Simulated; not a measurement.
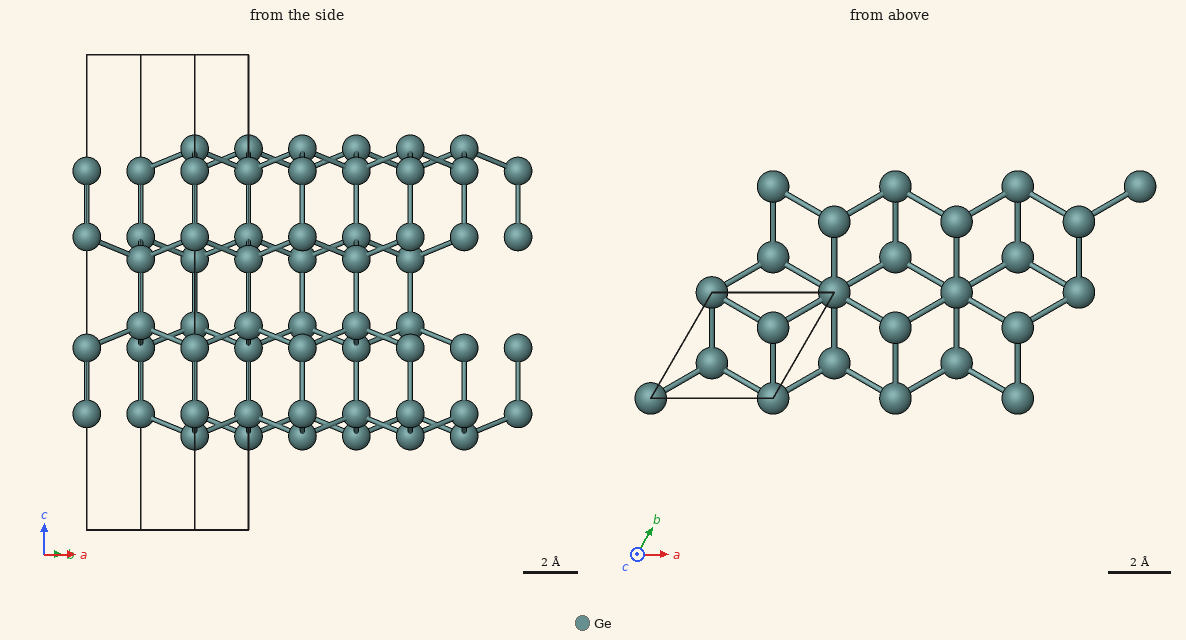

A ball-and-stick picture of a periodic slab, seen from the side and from above. The surface normal points up in side views; the box is the simulation cell. 3×2 cells are drawn in the plane, with atoms at the edges repeated.

The cell holds 8 Ge.

Give the thickness from the bottom atom to the top atom.

About 11 Å from the lowest to the highest atom, with about 7 Å of vacuum to the next image.

Go down through the slab and list the planes.

Eight planes: Ge / Ge / Ge / Ge / Ge / Ge / Ge / Ge.

The initial geometry was a structure listed in the Materials Project. The crystal was then opened or pressed together across a cut. An electronic-structure calculation with the program was run on it.

Time and hardware: the PBEsol single point behind this (8 atoms in its input) took 27 s of wall time on 2 threads of Arm Neoverse V1, with a peak memory of 0.7 GiB. The host was shared, and the program was a development build.
